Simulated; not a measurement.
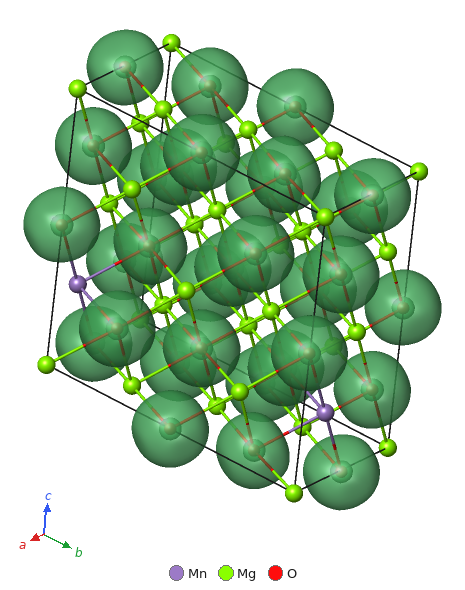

Mg$_{15}$MnO$_{16}$ (cell with a defect). Isosurface of the ELF at 0.6 (green), seen slightly off an axis. Only the valence region is drawn (cores and ρ < 0.01 e/Å³ removed). Sticks mark near contacts.

Spin-polarised.

Level of theory: DFT PBE, scalar-relativistic, plane waves, PAW.

Core electrons are frozen (PAW), and the valence fields are smoothed inside the atomic spheres.

Question: Where are the electrons localised?

Answer: At this value the surface marks out 16 regions wrapped around O (the valence shell of each), counted in one cell of 32 atoms. Any copies at cell faces, edges or corners count once. Along the contacts the grid gives the following. Mg–O (2.08 Å): the ELF peaks at about 0.85 in the valence shell of O, 0.6 Å from its nucleus, and is about 0.30 at the midpoint: a largely ionic contact. Mn–O (2.18 Å): the ELF peaks at about 0.80 in the valence shell of O, 0.6 Å from its nucleus, and is about 0.15 at the midpoint: no localised pair shows between them.

Question: Does the calculation make it a metal, or give it a gap?

Answer: It is gapped, with a Kohn–Sham gap of 2.2 eV on the k-point mesh, an upper bound to the gap of this method.

The PBE relaxation behind this (32 atoms in its input) needed 1.7 min of wall time on 4 threads of Arm Neoverse V1, with a peak memory of 1.3 GiB. The command was `dft run input.yaml --threads 4 --pin off --max-ram 10240MiB --backend cpu --events-out ev --progress --plain --runs-dir out`. The host was shared, so the time is rough. The program was a development build.
